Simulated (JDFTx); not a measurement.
# A series of single points on P

System: P (4 atoms in the cell).
Method: Kohn-Sham DFT of a periodic cell, PBE, PseudoDojo-SR-PBE-0.5-standard, no spin polarisation (JDFTx 1.7.0 (patched build)).

The 7 runs differ only in the geometry, by an even scaling of the cell at fixed fractional positions. The structure derives from a Materials Project entry.

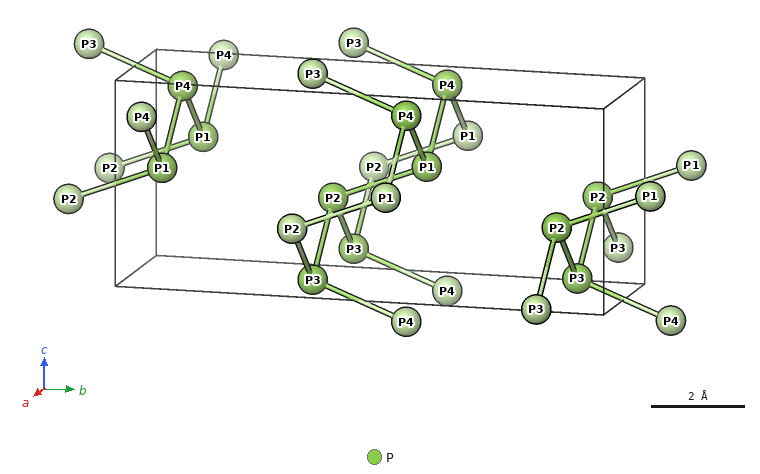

Figure 1. The structure of run 4 (ball-and-stick view of the cell 2 times as large as that of the calculation, set on its symmetry axes, seen slightly off an axis; neighbours outside the cell are drawn fainter; atoms are numbered from 1 in the order of the input).

## Input of run 4
```
lattice \
    3.1137832283     3.1137832283     0.0000000000 \
  -10.3274245612    10.3274245612     0.0000000000 \
    0.0000000000     0.0000000000     8.5862268752
coords-type Lattice
ion P      0.9041431300     0.0958568700     0.5888151700 1
ion P      0.0958568700     0.9041431300     0.4111848300 1
ion P      0.5958568700     0.4041431300     0.0888151700 1
ion P      0.4041431300     0.5958568700     0.9111848300 1

ion-species pseudo/P.upf
elec-cutoff 22 176
elec-ex-corr gga-PBE
kpoint-folding 8 8 6
elec-smearing Fermi 0.0018374661
elec-n-bands 16
electronic-SCF nIterations 100 energyDiffThreshold 1e-09
electronic-minimize nIterations 30 energyDiffThreshold 1e-7
forces-output-coords Cartesian

dump-name run.$VAR
dump End Ecomponents EigStats BandEigs Kpoints Forces Stress
```

Command:
```bash
jdftx -c 1 -i P.in -o P.out
```

Run 2 differs from it as follows:
```diff
-    3.1137832283     3.1137832283     0.0000000000 \
-  -10.3274245612    10.3274245612     0.0000000000 \
-    0.0000000000     0.0000000000     8.5862268752
+    3.0716999177     3.0716999177     0.0000000000 \
+  -10.1878476598    10.1878476598     0.0000000000 \
+    0.0000000000     0.0000000000     8.4701825571
```

## Results, with one run withheld

```tsv
run	volume per atom (Å³)	free energy per atom, from the lowest run given (meV)	pressure (GPa)	gap on the mesh (eV)
1	19.230	39.10	7.55	0.00
2	19.639	?	?	?
3	20.049	10.69	3.70	0.06
4	20.458	3.36	2.06	0.09
5	20.867	0.00	0.59	0.13
6	21.276	0.23	−0.75	0.17
7	21.685	3.69	−1.95	0.21
```

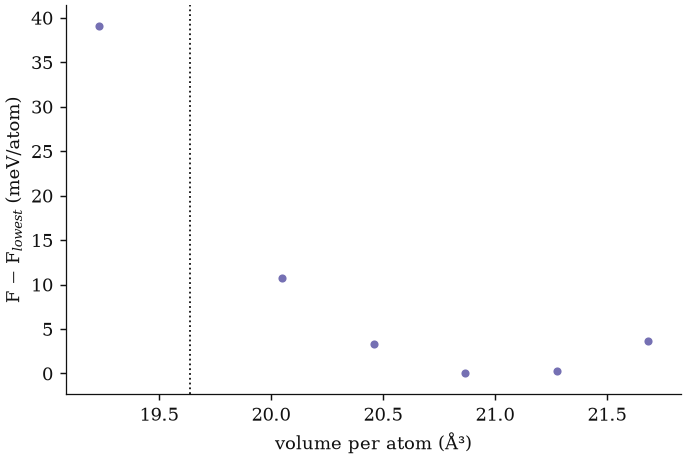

Figure 2. Free energy per atom of the runs given; the dotted line marks run 2.

Fit the runs given and predict run 2.

A cubic polynomial in V^(−2/3) (the Birch–Murnaghan form), fitted to the 6 runs given, misses them by under 0.01 meV per atom. With x = V^(−2/3) − 0.13321 Å⁻², it reads F = 2.0814 + 2390.7 x + 5.9654e+05 x² + 6.1613e+05 x³ (meV per atom). At run 2 it gives 22.46 meV per atom, and the run itself gives 22.45. The slope of the fit gives a pressure −dF/dV of 5.53 GPa there, and the run prints 5.52 GPa. The fit has its minimum at 21.043 Å³ per atom, where V d²F/dV² gives 69.1 GPa. Cell shape and fractional positions are held, so this is the stiffness under even scaling; the relaxed bulk modulus wasn't computed. The gap on the mesh goes, without turning, from 0.00 eV in run 1 to 0.21 eV in run 7; run 2 has 0.04 eV. These are gaps of this functional on this mesh, which can miss the band edges; they aren't the measured gap.

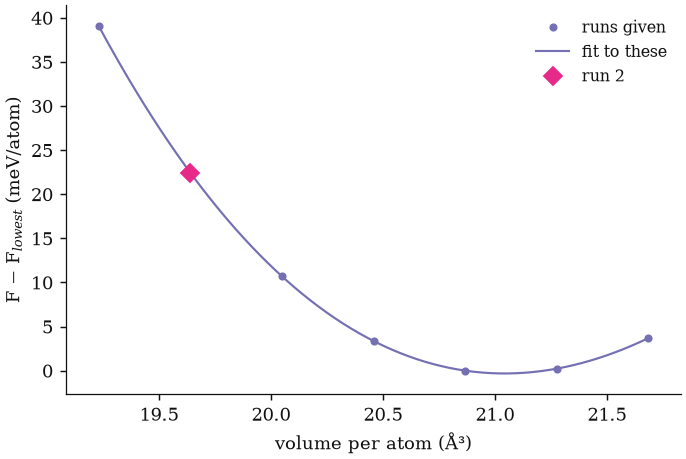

Figure 3. The fit and the withheld run.

## Some lines of the output (run 2)
```
[...]
unit cell volume = 530.132
     Etot =      -26.4275331763017434
        F =      -26.4275545084248797
	HOMO-LUMO gap: +0.001295
	Optical gap  : +0.001295 at state 80 ( [ +0.500000 +0.500000 +0.000000 ] spin 0 )
```

Timing: 7 timed runs behind this (PBE equation of state; inputs of 4 atoms) took 3.8 to 4.7 min of wall time each (median 4.6 min), on one thread of Arm Neoverse V2. The hosts were shared with other jobs, which can slow a run.
